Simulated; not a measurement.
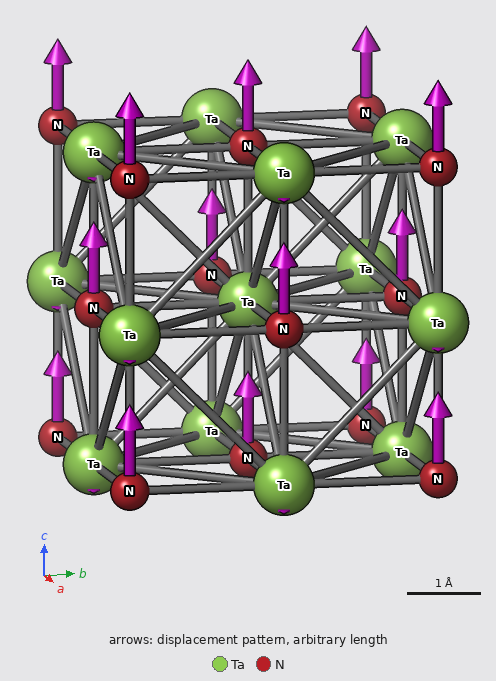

The lowest optical mode of a crystal of TaN at 0.98 times its rest volume, space group Fm-3m (No. 225), at the zone centre. Displacements are drawn as purple arrows; their common scale and sign are arbitrary. A ball-and-stick model of the conventional cell (4 times the calculation's cell), seen slightly off an axis. Lengths and directions refer to the drawn axes.

All numbers below come from DFT PBE, scalar-relativistic, plane waves, PAW.

The input:
```yaml
crystal:
  lattice:
    - [0.0, 2.1943761358, 2.1943761358]
    - [2.1943761358, 0.0, 2.1943761358]
    - [2.1943761358, 2.1943761358, 0.0]
  atoms:
    - { symbol: Ta, position: [0.5, 0.5, 0.5] }
    - { symbol: "N", position: [0.0, 0.0, 0.0] }
basis:
  ecutwfc: 420
kpoints:
  mp_grid: { grid: [16, 16, 16] }
hamiltonian:
  xc: pbe
scf:
  occupations: { method: fermi_dirac, width: 0.15 }
output:
  eigenvalues: true
phonons:
  method: dfpt
  eigenvectors: true
```

Command:
```bash
dft run input.yaml --threads 1 --pin off --max-ram 3072MiB --backend cpu --events-out ev --progress --plain --runs-dir out
```

The frequencies depend somewhat on the k-mesh and the smearing.

> Is this crystal at a minimum with respect to the drawn distortion?

Yes: this softest mode has a real frequency, and so have all others here. That speaks for this wave vector alone: the rest of the zone isn't judged here. This is the T₁u mode (triply degenerate; one member of the set is drawn) at 408 cm⁻¹, the only optical level, infrared-active by symmetry. The N sublattice moves against the Ta sublattice, along c; it stretches short N–Ta bonds (2.19 Å); the kinetic energy is shared as N 93 %, Ta 7 %. In this calculation the crystal has no gap, so free carriers would screen its infrared response.

Time and hardware: the PBE phonon run behind this took 38 s of wall time on one thread of AMD EPYC 7R43 (Zen 3), with a peak memory of 0.65 GiB. The host was shared, so the time is rough. The program was a development build.
